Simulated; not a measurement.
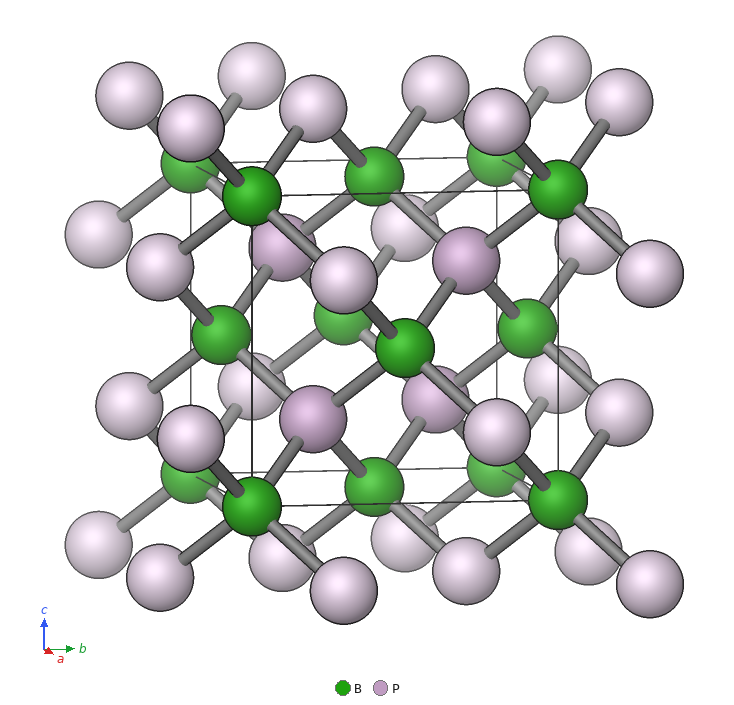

We look at a ball-and-stick model of the crystal slightly off an axis. Atoms at the boundary of the conventional unit cell (the box) are drawn once for each face, edge or corner they touch. Atoms of adjacent cells appear where they bond to atoms in the box, in fainter colours. Cell: a = 4.55 Å, b = 4.55 Å, c = 4.55 Å, α = 90.00°, β = 90.00°, γ = 90.00°.

The initial geometry was a structure as deposited in the Crystallography Open Database. Earlier steps of the study, as a rule a relaxation of our own, may have changed the cell and positions, so they can lie some per cent off the listed ones. A calculation with the program used it as input.

Q: Characterise what is shown.

A: Formula: BP. Its lattice is face-centred cubic, its space group F-43m (No. 216). The structure type is zinc blende (sphalerite type). It has 8 atoms to the cell (4 B, 4 P). About every B there are four P in a tetrahedral arrangement at about 2.0 Å. The P atoms are each bonded to four B in a tetrahedral arrangement at about 2.0 Å. The bonds build a three-dimensional framework.

Level of theory and settings: unnamed code, DFT r2SCAN, scalar-relativistic, plane waves, PAW, a basis cut at 500 eV, k-points about 0.24 Å⁻¹ apart, Gaussian smearing of 0.02 eV, no spin polarisation.

Q: Does it come out as a metal, or with a gap?

A: A semiconductor at this level, with a gap of 1.43 eV, indirect.

Q: Give the Bader charge of each element.

A: B +0.62 e; P -0.62 e.

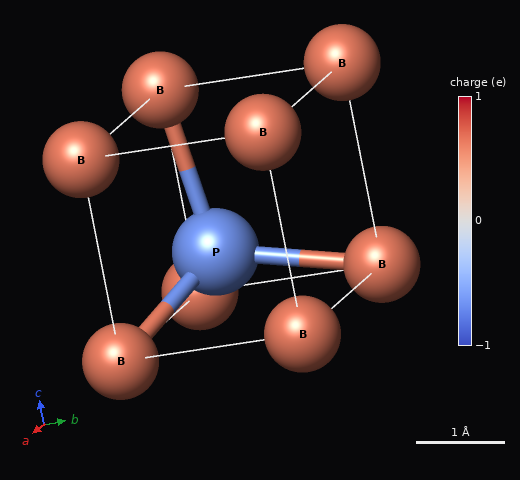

The atoms coloured by those charges. The run's cell of 2 atoms is drawn, so axes and origin can differ from the first picture.

Q: Is this the optimised geometry for these settings?

A: No. All forces vanish to within 0.01 eV/Å. The pressure is -1.3 GPa, so the cell would contract.

A run of the r2SCAN single point behind this (2 atoms in its input) needed 29 s of wall time on one thread of Arm Neoverse V1. Launch command: `dft run input.yaml --threads 1 --pin off --max-ram 2560MiB --backend cpu --events-out ev --progress --plain --runs-dir out`. The host was shared, so the time is rough. The program was a development build.
